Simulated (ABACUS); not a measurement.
## Electronic-structure run, with input and output: InP (part 2 of 2)

Continued. System: InP (P6₃mc, 4 atoms in the cell). Method: Kohn-Sham DFT of a periodic cell, rSCAN, SG15 ONCV 1.2 PBE, no spin polarisation (ABACUS 3.10.1); cutoff 1115.67 eV, 4×4×3 k-mesh, fermi-dirac of 0.05 eV. The structure derives from a Materials Project entry.

Geometry of the input (Å; fractional positions):
```
4.1681  0.0000  0.0000
-2.0841  3.6097  0.0000
0.0000  0.0000  6.8400
In 0.3333  0.6667  0.0002
In 0.6667  0.3333  0.5002
P  0.3333  0.6667  0.3748
P  0.6667  0.3333  0.8748
```

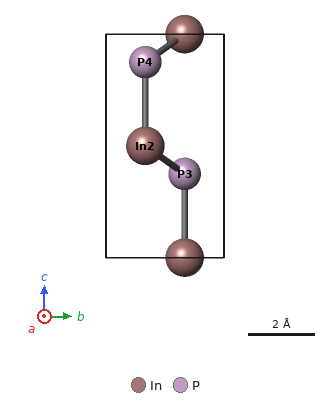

The structure (ball-and-stick view of the cell of the calculation, along the a axis; atoms are numbered from 1 in the order of the input).

Output, continued:
```
----------------------------------------------------------
     Energy           Rydberg                 eV
----------------------------------------------------------
 E_KohnSham     -234.0612181188      -3184.5662472364
 E_Harris       -236.0820676084      -3212.0613150950
 E_Fermi        0.4936576333         6.7165566738
----------------------------------------------------------

 PW ALGORITHM --------------- ION=   1  ELEC=   2--------------------------------

 Density error is 0.0108104240531
                          Error Threshold = 0.000618820776389
----------------------------------------------------------
     Energy           Rydberg                 eV
----------------------------------------------------------
 E_KohnSham     -234.1905985915      -3186.3265588757
 E_Harris       -232.8698291032      -3168.3565680899
 E_Fermi        0.5447068306         7.4111166358
----------------------------------------------------------

 PW ALGORITHM --------------- ION=   1  ELEC=   3--------------------------------

 Density error is 0.00148408377053
                          Error Threshold = 3.0028955703e-05
----------------------------------------------------------
     Energy           Rydberg                 eV
----------------------------------------------------------
 E_KohnSham     -234.2064405373      -3186.5420996060
 E_Harris       -234.0019330006      -3183.7596318218
 E_Fermi        0.5445129686         7.4084790073
----------------------------------------------------------

 PW ALGORITHM --------------- ION=   1  ELEC=   4--------------------------------

 Density error is 6.13649169928e-05
                          Error Threshold = 4.12245491815e-06
----------------------------------------------------------
     Energy           Rydberg                 eV
----------------------------------------------------------
 E_KohnSham     -234.2070141940      -3186.5499046056
 E_Harris       -234.2332540961      -3186.9069167894
 E_Fermi        0.5501602146         7.4853137315
----------------------------------------------------------

 PW ALGORITHM --------------- ION=   1  ELEC=   5--------------------------------

 Density error is 3.34955437051e-06
                          Error Threshold = 1.70458102758e-07
----------------------------------------------------------
     Energy           Rydberg                 eV
----------------------------------------------------------
 E_KohnSham     -234.2070279828      -3186.5500922110
 E_Harris       -234.2098843103      -3186.5889545407
 E_Fermi        0.5507498440         7.4933360510
----------------------------------------------------------

 PW ALGORITHM --------------- ION=   1  ELEC=   6--------------------------------

 Density error is 2.92346296176e-07
                          Error Threshold = 9.30431769587e-09
----------------------------------------------------------
     Energy           Rydberg                 eV
----------------------------------------------------------
 E_KohnSham     -234.2070291012      -3186.5501074279
 E_Harris       -234.2114374667      -3186.6100863183
 E_Fermi        0.5505503471         7.4906217567
----------------------------------------------------------

 PW ALGORITHM --------------- ION=   1  ELEC=   7--------------------------------

 Density error is 1.88735514707e-08
                          Error Threshold = 8.12073044932e-10
----------------------------------------------------------
     Energy           Rydberg                 eV
----------------------------------------------------------
 E_KohnSham     -234.2070291517      -3186.5501081155
 E_Harris       -234.2078130780      -3186.5607739803
 E_Fermi        0.5505617178         7.4907764631
----------------------------------------------------------

 PW ALGORITHM --------------- ION=   1  ELEC=   8--------------------------------

 Density error is 3.4660675787e-10
                          Error Threshold = 5.24265318632e-11
----------------------------------------------------------
     Energy           Rydberg                 eV
----------------------------------------------------------
 E_KohnSham     -234.2070291572      -3186.5501081903
 E_KS(sigma->0) -234.2070269877      -3186.5500786727
 E_Harris       -234.2069121317      -3186.5485159769
 E_band         -7.4701055693        -101.6360004038
 E_one_elec     -84.1015037659       -1144.2596615852
 E_Hartree      61.1347915328        831.7815108885
 E_xc           -33.2934093824       -452.9800734475
 E_Ewald        -177.9469032027      -2421.0918250109
 E_entropy(-TS) -0.0000043390        -0.0000590350
 E_descf        0.0000000000         0.0000000000
 E_exx          0.0000000000         0.0000000000
 E_Fermi        0.5505702588         7.4908926684
----------------------------------------------------------

 charge density convergence is achieved
 final etot is -3186.5501082 eV
 EFERMI = 7.4908926684 eV

 STATE ENERGY(eV) AND OCCUPATIONS    NSPIN == 1
 1/2 kpoint (Cartesian) = 0.0000 0.0000 0.0000 (8677 pws)
       1       -7.16784      0.0416667
       2       -6.99990      0.0416667
       3       -6.99035      0.0416667
       4       -6.99035      0.0416667
       5       -6.96381      0.0416667
       6       -6.96381      0.0416667
       7       -6.83988      0.0416667
       8       -6.83988      0.0416667
       9       -6.80388      0.0416667
      10       -6.80388      0.0416667
      11       -4.91141      0.0416667
      12       -3.11451      0.0416667
      13        1.14517      0.0416667
      14        6.05591      0.0416667
      15        6.05591      0.0416667
      16        7.02602      0.0416628
      17        7.13835      0.0416306
      18        7.13835      0.0416306
      19        7.80598    7.62325e-05
      20        8.39247    6.14885e-10
      21        11.2649    6.91174e-35
      22        11.2649    6.91174e-35
      23        11.5708    1.52180e-37
      24        12.8773    6.82725e-49
      25        12.8773    6.82725e-49
      26        15.2243    2.80933e-69
      27        15.4071    7.24939e-71
      28        15.4507    3.03360e-71

 2/2 kpoint (Cartesian) = -0.25000 0.14434 0.0000 (8710 pws)
       1       -7.20024       0.250000
       2       -7.08567       0.250000
       3       -6.97433       0.250000
       4       -6.96450       0.250000
       5       -6.92821       0.250000
       6       -6.92795       0.250000
       7       -6.85219       0.250000
       8       -6.83281       0.250000
       9       -6.82308       0.250000
      10       -6.79560       0.250000
      11       -4.26508       0.250000
      12       -2.69441       0.250000
      13        1.31178       0.250000
      14        3.75977       0.250000
      15        4.15744       0.250000
      16        5.27796       0.250000
      17        6.30298       0.250000
      18        6.56536       0.250000
      19        9.40933    5.42733e-18
      20        9.62636    7.07133e-20
      21        11.4996    3.78733e-36
      22        11.8590    2.86397e-39
      23        12.0628    4.86610e-41
      24        13.5861    2.85738e-54
      25        13.9338    2.72707e-57
      26        14.5027    3.11868e-62
      27        14.5956    4.86184e-63
      28        15.4838    9.38200e-71

------------------------------------------------------------------------------------------
 TOTAL-FORCE (eV/Angstrom)
------------------------------------------------------------------------------------------
                       In1         0.0000000000         0.0000000000         0.0220842563
                       In2         0.0000000000         0.0000000000         0.0220842563
                        P1         0.0000000000         0.0000000000        -0.0220842563
                        P2         0.0000000000         0.0000000000        -0.0220842563
------------------------------------------------------------------------------------------

----------------------------------------------------------------
 TOTAL-STRESS (KBAR)
----------------------------------------------------------------
        -9.4951060437        -0.0000000000        -0.0000000000
         0.0000000000        -9.4951060437         0.0000000000
         0.0000000000         0.0000000000       -13.5159265209
----------------------------------------------------------------
 TOTAL-PRESSURE: -10.835380 KBAR

 --------------------------------------------
 !FINAL_ETOT_IS -3186.5501081902634724 eV
 --------------------------------------------
```

Standard output:
```
ABACUS v3.10.1

               Atomic-orbital Based Ab-initio Computation at UStc

 dft_functional readin is: MGGA_X_RSCAN+MGGA_C_RSCAN
 dft_functional in pseudopot file is: PBE
 Please make sure this is what you need
 dft_functional readin is: MGGA_X_RSCAN+MGGA_C_RSCAN
 dft_functional in pseudopot file is: PBE
 Please make sure this is what you need

%%%%%%%%%%%%%%%%%%%%%%%%%%%%%%%%%%%%%%%%%%%%%%%%%%%%%%%%%%%%%%%%%%%%%%%%%%%%%%%%%%%%%%%%%%%%%%%%%%%%%%%%%
 Warning: the number of valence electrons in pseudopotential > 3 for In: [Kr] 4d10 5s2 5p1
 Pseudopotentials with additional electrons can yield (more) accurate outcomes, but may be less efficient.
 If you're confident that your chosen pseudopotential is appropriate, you can safely ignore this warning.
%%%%%%%%%%%%%%%%%%%%%%%%%%%%%%%%%%%%%%%%%%%%%%%%%%%%%%%%%%%%%%%%%%%%%%%%%%%%%%%%%%%%%%%%%%%%%%%%%%%%%%%%%

 UNIFORM GRID DIM        : 45 * 45 * 75
 UNIFORM GRID DIM(BIG)   : 45 * 45 * 75
func,idMGGA_X_RSCAN 493
func,idMGGA_C_RSCAN 494
 ---------------------------------------------------------
 Self-consistent calculations for electrons
 ---------------------------------------------------------
 SPIN    KPOINTS         PROCESSORS  THREADS
 1       8               4           4
 ---------------------------------------------------------
 Use plane wave basis
 ---------------------------------------------------------
 ELEMENT NATOM       XC
 In      2
 P       2
 ---------------------------------------------------------
 Initial plane wave basis and FFT box
 ---------------------------------------------------------
 -------------------------------------------
 SELF-CONSISTENT :
 -------------------------------------------
 START CHARGE      : atomic
 ITER       ETOT/eV          EDIFF/eV         DRHO         DKIN
 DA1     -3.18456625e+03   0.00000000e+00   2.2278e-01   5.2176e-01
 DA2     -3.18632656e+03  -1.76031164e+00   1.0810e-02   2.2145e-01
 DA3     -3.18654210e+03  -2.15540730e-01   1.4841e-03   1.3182e-02
 DA4     -3.18654990e+03  -7.80499963e-03   6.1365e-05   4.8898e-03
 DA5     -3.18655009e+03  -1.87605328e-04   3.3496e-06   6.9922e-04
 DA6     -3.18655011e+03  -1.52169352e-05   2.9235e-07   1.6525e-04
 DA7     -3.18655011e+03  -6.87639647e-07   1.8874e-08   4.5400e-05
 DA8     -3.18655011e+03  -7.47156986e-08   3.4661e-10   5.4297e-05
----------------------------------------------------------------
 TOTAL-STRESS (KBAR)
----------------------------------------------------------------
        -9.4951060437        -0.0000000000        -0.0000000000
         0.0000000000        -9.4951060437         0.0000000000
         0.0000000000         0.0000000000       -13.5159265209
----------------------------------------------------------------
 TOTAL-PRESSURE: -10.835380 KBAR
```
